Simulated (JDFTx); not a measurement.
## Run report: SnO$_{2}$, single-point calculation at one volume of an equation of state

The run: single-point calculation at one volume of an equation of state of SnO$_{2}$ (3 atoms in the cell). Method and program: Kohn-Sham DFT of a periodic cell, PBEsol, PseudoDojo-SR-PBEsol-0.4.1-standard, no spin polarisation (JDFTx 1.7.0 (patched build)).

The structure derives from a Materials Project entry. It belongs to a series of runs on one base structure; here: volume scaled by 1.02.

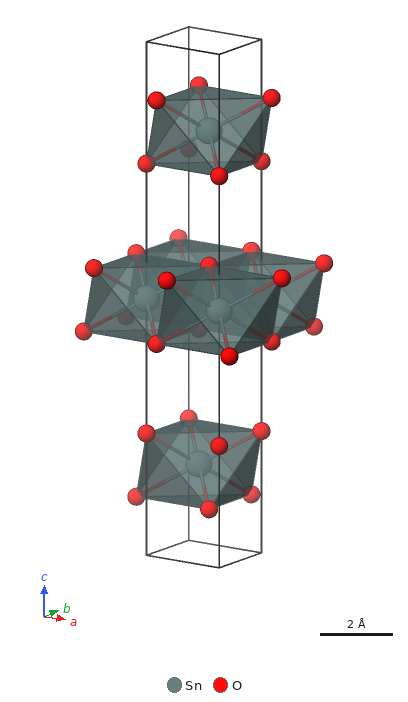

The structure (polyhedral view of the cell 3 times as large as that of the calculation, set on its symmetry axes, seen slightly off an axis; polyhedra are completed across the faces of the cell). An atom can appear more than once, as a periodic image.

**Input**
```
lattice \
    3.0761011235    -3.0761011235     0.0000000000 \
    1.7759878117     1.7759878117    -3.5519756234 \
    9.1318851508     9.1318851508     9.1318851508
coords-type Lattice
ion Sn     0.5000000000     0.5000000000     0.5000000000 1
ion O      0.7628300000     0.7628300000     0.7628300000 1
ion O      0.2371700000     0.2371700000     0.2371700000 1

ion-species pseudo/Sn.upf
ion-species pseudo/O.upf
elec-cutoff 42 336
elec-ex-corr gga-PBEsol
kpoint-folding 10 10 10
elec-smearing Fermi 0.0018374661
elec-n-bands 19
electronic-SCF nIterations 100 energyDiffThreshold 1e-09
electronic-minimize nIterations 30 energyDiffThreshold 1e-7
forces-output-coords Cartesian

dump-name run.$VAR
dump End Ecomponents EigStats BandEigs Kpoints Forces Stress ElecDensity Dtot KEdensity
```

Run on 1 thread of Intel Xeon @ 2.50GHz (Skylake/Cascade Lake), 32 GiB of memory available, shared host.

Run as:
```bash
jdftx -c 1 -i SnO2.in -o SnO2.out
```

**The program's output**
```
*************** JDFTx 1.7.0 (patched build) ***************

Input parsed successfully to the following command list (including defaults):
[... the input with its defaults ...]

---------- Setting up symmetries ----------

Non-trivial transmission matrix:
[   1   0   0  ]
[  -1   1   0  ]
[   0  -1   1  ]
with reduced lattice vectors:
[      6.152202     -3.076101      0.000000  ]
[      0.000000      5.327963     -3.551976  ]
[      0.000000      0.000000      9.131885  ]

Found 12 point-group symmetries of the bravais lattice
Found 12 space-group symmetries with basis
Applied RMS atom displacement 0 bohrs to make symmetries exact.

---------- Initializing the Grid ----------
R =
[       3.0761      -3.0761            0  ]
[      1.77599      1.77599     -3.55198  ]
[      9.13189      9.13189      9.13189  ]
unit cell volume = 299.331
G =
[    1.02129   0.589642    0.22935  ]
[   -1.02129   0.589642    0.22935  ]
[ 3.41685e-17   -1.17928    0.22935  ]
Minimum fftbox size, Smin = [  84  84  84  ]
Chosen fftbox size, S = [  84  84  84  ]

---------- Initializing tighter grid for wavefunction operations ----------
R =
[       3.0761      -3.0761            0  ]
[      1.77599      1.77599     -3.55198  ]
[      9.13189      9.13189      9.13189  ]
unit cell volume = 299.331
G =
[    1.02129   0.589642    0.22935  ]
[   -1.02129   0.589642    0.22935  ]
[ 3.41685e-17   -1.17928    0.22935  ]
Minimum fftbox size, Smin = [  60  60  60  ]
Chosen fftbox size, S = [  60  60  60  ]

---------- Exchange Correlation functional ----------
Initalized PBEsol GGA exchange.
Initalized PBEsol GGA correlation.

---------- Setting up pseudopotentials ----------
Width of ionic core gaussian charges (only for fluid interactions / plotting) set to 0

Reading pseudopotential file 'pseudo/Sn.upf':
  'Sn' pseudopotential, 'PBESOL' functional
  Generated using ONCVPSP code by D. R. Hamann
  14 valence electrons, 3 orbitals, 6 projectors, 1001 radial grid points, with lMax = 2
    4D    l: 2   occupation: 10.0   eigenvalue: -0.947846
    5S    l: 0   occupation:  2.0   eigenvalue: -0.389375
    5P    l: 1   occupation:  2.0   eigenvalue: -0.136297
  Core radius for overlap checks: 2.33 bohrs.

Reading pseudopotential file 'pseudo/O.upf':
  'O' pseudopotential, 'PBESOL' functional
  Generated using ONCVPSP code by D. R. Hamann
  6 valence electrons, 2 orbitals, 5 projectors, 936 radial grid points, with lMax = 2
    2S    l: 0   occupation:  2.0   eigenvalue: -0.874950
    2P    l: 1   occupation:  4.0   eigenvalue: -0.329796
  Core radius for overlap checks: 1.39 bohrs.

Initialized 2 species with 3 total atoms.

Folded 1 k-points by 10x10x10 to 1000 k-points.

---------- Setting up k-points, bands, fillings ----------
Reduced to 116 k-points under symmetry.
Computing the number of bands and number of electrons
Calculating initial fillings.
nElectrons:  26.000000   nBands: 19   nStates: 116

----- Setting up reduced wavefunction bases (one per k-point) -----
average nbasis = 3892.059 , ideal nbasis = 3891.528

---------- Setting up ewald sum ----------
Optimum gaussian width for ewald sums = 2.378024 bohr.
Real space sum over 2197 unit cells with max indices [  6  6  6  ]
Reciprocal space sum over 4913 terms with max indices [  8  8  8  ]

---------- Allocating electronic variables ----------
Initializing wave functions:  linear combination of atomic orbitals
Note: number of bands (19) exceeds available atomic orbitals (17)
Sn pseudo-atom occupations:   s ( 2 )  p ( 2 )  d ( 10 )
O pseudo-atom occupations:   s ( 2 )  p ( 4 )
	FillingsUpdate:  mu: +0.442878309  nElectrons: 26.000000
LCAOMinimize: Iter:   0  F: -99.3231741174242018  |grad|_K:  4.905e-03  alpha:  1.000e+00
	FillingsUpdate:  mu: +0.292169215  nElectrons: 26.000000
LCAOMinimize: Iter:   1  F: -99.5489434111095335  |grad|_K:  4.510e-04  alpha:  3.836e-01  linmin: -3.020e-01  cgtest:  8.604e-01
LCAOMinimize: Encountered beta<0, resetting CG.
[... 7 lines of inner loops ...]
LCAOMinimize: Iter:   5  F: -99.5508992792469201  |grad|_K:  2.212e-07  alpha:  7.531e-01  linmin:  1.593e-03  cgtest: -7.690e-03
	FillingsUpdate:  mu: +0.282284271  nElectrons: 26.000000
LCAOMinimize: Iter:   6  F: -99.5508992801721746  |grad|_K:  8.329e-09  alpha:  9.035e-01  linmin:  1.048e-03  cgtest:  9.800e-03
LCAOMinimize: Converged (|Delta F|<1.000000e-06 for 2 iters).

-------- Electronic minimization -----------
Will mix electronic density at each iteration.
	FillingsUpdate:  mu: +0.282284271  nElectrons: 26.000000
	FillingsUpdate:  mu: +0.266457121  nElectrons: 26.000000
SCF: Cycle:  0   F: -99.638250953414968   dF: -8.735e-02   |Residual|: 2.140e-01   |deigs|: 1.025e-01
	FillingsUpdate:  mu: +0.242492166  nElectrons: 26.000000
SCF: Cycle:  1   F: -99.683885942062730   dF: -4.563e-02   |Residual|: 5.305e-02   |deigs|: 2.322e-02
	FillingsUpdate:  mu: +0.248725679  nElectrons: 26.000000
SCF: Cycle:  2   F: -99.686165062549122   dF: -2.279e-03   |Residual|: 2.492e-02   |deigs|: 5.897e-03
	FillingsUpdate:  mu: +0.252405783  nElectrons: 26.000000
SCF: Cycle:  3   F: -99.686988597359303   dF: -8.235e-04   |Residual|: 7.216e-03   |deigs|: 4.689e-03
	FillingsUpdate:  mu: +0.253479370  nElectrons: 26.000000
SCF: Cycle:  4   F: -99.687042747998049   dF: -5.415e-05   |Residual|: 2.625e-03   |deigs|: 1.971e-03
	FillingsUpdate:  mu: +0.254382892  nElectrons: 26.000000
SCF: Cycle:  5   F: -99.687049608586833   dF: -6.861e-06   |Residual|: 1.291e-03   |deigs|: 8.713e-04
	FillingsUpdate:  mu: +0.254550983  nElectrons: 26.000000
SCF: Cycle:  6   F: -99.687052034168417   dF: -2.426e-06   |Residual|: 2.241e-04   |deigs|: 3.400e-04
	FillingsUpdate:  mu: +0.254556582  nElectrons: 26.000000
SCF: Cycle:  7   F: -99.687052175976731   dF: -1.418e-07   |Residual|: 5.258e-05   |deigs|: 4.677e-05
	FillingsUpdate:  mu: +0.254564499  nElectrons: 26.000000
SCF: Cycle:  8   F: -99.687052197711566   dF: -2.173e-08   |Residual|: 2.747e-05   |deigs|: 1.657e-05
	FillingsUpdate:  mu: +0.254561716  nElectrons: 26.000000
SCF: Cycle:  9   F: -99.687052203490467   dF: -5.779e-09   |Residual|: 1.257e-05   |deigs|: 1.650e-05
	FillingsUpdate:  mu: +0.254560683  nElectrons: 26.000000
SCF: Cycle: 10   F: -99.687052205039720   dF: -1.549e-09   |Residual|: 3.828e-06   |deigs|: 9.518e-06
	FillingsUpdate:  mu: +0.254560543  nElectrons: 26.000000
SCF: Cycle: 11   F: -99.687052205487291   dF: -4.476e-10   |Residual|: 1.478e-06   |deigs|: 7.981e-06
	FillingsUpdate:  mu: +0.254560314  nElectrons: 26.000000
SCF: Cycle: 12   F: -99.687052205617277   dF: -1.300e-10   |Residual|: 6.649e-07   |deigs|: 6.453e-06
SCF: Converged (|Delta E|<1.000000e-09 for 2 iters).

Setting wave functions to eigenvectors of Hamiltonian

# Stress tensor in Cartesian coordinates [Eh/a0^3]:
[  0.000260817            0            0  ]
[            0  0.000260817            0  ]
[            0            0  0.000162288  ]

# Ionic positions in lattice coordinates:
ion Sn   0.500000000000000   0.500000000000000   0.500000000000000 1
ion O   0.762830000000000   0.762830000000000   0.762830000000000 1
ion O   0.237170000000000   0.237170000000000   0.237170000000000 1

# Forces in Cartesian coordinates:
force Sn  -0.000000000000000   0.000000000000000   0.000000000000000 1
force O   0.000000000000000   0.000000000000003   0.010165123414093 1
force O  -0.000000000000001  -0.000000000000001  -0.010165123414094 1

# Energy components:
   Eewald =      -64.8555848784775293
       EH =       33.5072298320125839
     Eloc =      -91.8351303314351810
      Enl =      -27.6871286070678977
      Exc =      -30.0899151862243031
 Exc_core =       11.9157911089550872
       KE =       69.3576858566796801
-------------------------------------
     Etot =      -99.6870522055575492
       TS =        0.0000000000597269
-------------------------------------
        F =      -99.6870522056172774

IonicMinimize: Iter:   0  F: -99.687052205617277  |grad|_K:  4.792e-03
IonicMinimize: None of the convergence criteria satisfied after 0 iterations.

#--- Lowdin population analysis ---
# oxidation-state Sn +1.593
# oxidation-state O -0.735 -0.735

Dumping 'run.eigStats' ...
	eMin: -0.534741 at state 5 ( [ +0.000000 +0.000000 +0.500000 ] spin 0 )
	HOMO: +0.218713 at state 14 ( [ +0.000000 +0.100000 -0.100000 ] spin 0 )
	mu  : +0.254560
	LUMO: +0.281645 at state 0 ( [ +0.000000 +0.000000 +0.000000 ] spin 0 )
	eMax: +0.844488 at state 31 ( [ +0.100000 +0.100000 +0.100000 ] spin 0 )
	HOMO-LUMO gap: +0.062933
	Optical gap  : +0.066119 at state 0 ( [ +0.000000 +0.000000 +0.000000 ] spin 0 )
Done!
```

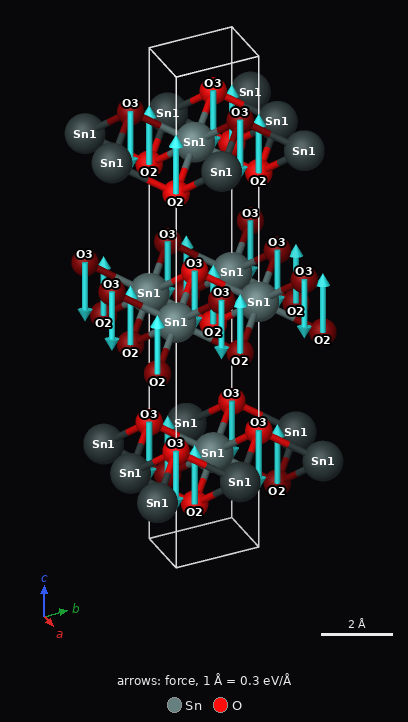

Forces on the atoms as teal arrows (ball-and-stick view of the cell 3 times as large as that of the calculation, set on its symmetry axes, seen slightly off an axis; neighbours outside the cell are drawn fainter; atoms are numbered from 1 in the order of the input). The largest act on O2, O3 (0.52 eV/Å). The geometry is not a stationary point of this energy.

**Results in brief**

| quantity | value |
| --- | --- |
| outcome | converged |
| space group (tolerance 0.01 Å) | R-3m (166) |
| electrons treated | 26 |
| free energy | −2712.6229 eV |
| gap on the k-point mesh | 1.71 eV |
| pressure | −6.71 GPa |
| largest force (length of the vector) | 0.523 eV/Å |
| wall time | 14 min |
| peak memory | 0.54 GiB |

**Remarks**

The cell is under a tension of 6.7 GPa at this level, so it is not at its volume of zero pressure.
